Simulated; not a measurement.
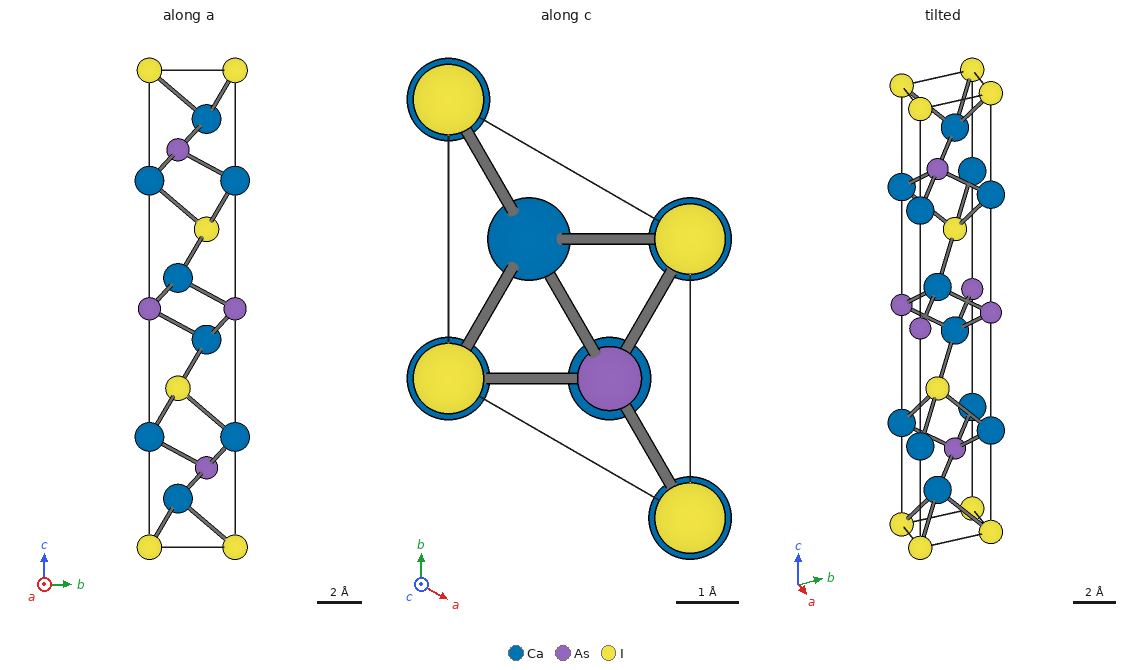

Ball-and-stick representation of a periodic structure, projected along the a axis, along the c axis and slightly off an axis. The wireframe shows the conventional unit cell.

The cell measures a = 4.507 Å, b = 4.507 Å, c = 21.733 Å, α = 90.00°, β = 90.00°, γ = 120.00°.

Bonds shown: As–Ca up to 3.73 Å, Ca–I up to 4.09 Å (cut-off distances).

Q: Formula?

A: Ca2AsI. The cell holds 6 Ca, 3 As, 3 I, counting shared atoms by their share.

Q: What lattice type does the structure have?

A: Rhombohedral (trigonal R) lattice; the crystal system is trigonal.

Q: Name the space group.

A: R-3m (No. 166), with Ca on 6c, As on 3b and I on 3a.

Q: Describe the connectivity.

A: The bonds build a three-dimensional framework.

Origin of the cell: a structure as deposited in the Crystallography Open Database. The cell was then strained or its atoms displaced on purpose. It went into a calculation with the program.

Timing: the LDA single point behind this (4 atoms in its input) needed 13 s of wall time on one thread of Arm Neoverse V1, with a peak memory of 0.41 GiB. The host was shared, so the time is rough. The program was a development build.
